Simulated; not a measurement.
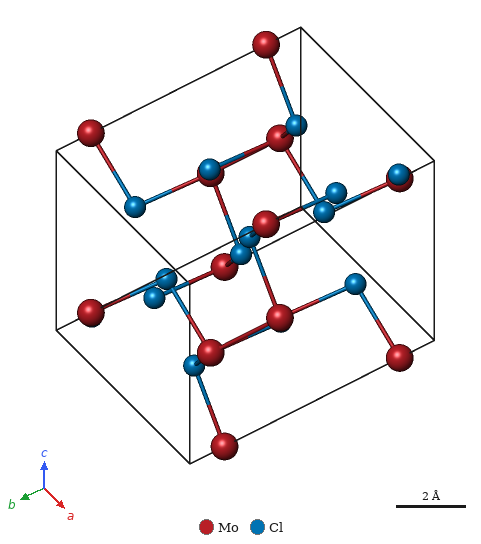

The image is a ball-and-stick drawing of a crystal, viewed from a general direction. The edges of the conventional unit cell are marked.

Cell parameters: a = 6.092 Å, b = 9.745 Å, c = 6.301 Å, α = 90.00°, β = 108.13°, γ = 90.00°.

Bonding distances used: Cl–Mo up to 3.08 Å, Mo–Mo up to 2.83 Å (cut-off distances).

The composition is MoCl3.

Question: Lattice type?

Answer: Base-centred monoclinic.

Question: Space group?

Answer: C2/m (No. 12), with Mo on 4g, Cl on 8j and Cl on 4i.

Question: What surrounds each Cl atom?

Answer: Two Mo in a bent arrangement at about 2.4 to 2.5 Å.

Question: What is the topology of the bonding, in broad terms?

Answer: The contacts within bonding distance build MoCl3 layers parallel to (001).

Its origin is a structure as deposited in the Crystallography Open Database. Earlier steps of the study may have refined or changed the cell and positions. The program was used for an electronic-structure calculation on it.

At this level of theory the cell isn't at rest (forces up to 1.8 eV/Å), so its distances can differ from those at equilibrium, the more so the softer the solid.

Timing: the run behind this (8 atoms in its input) took 7.5 s of wall time on 2 threads (processor not recorded). The program was a development build.
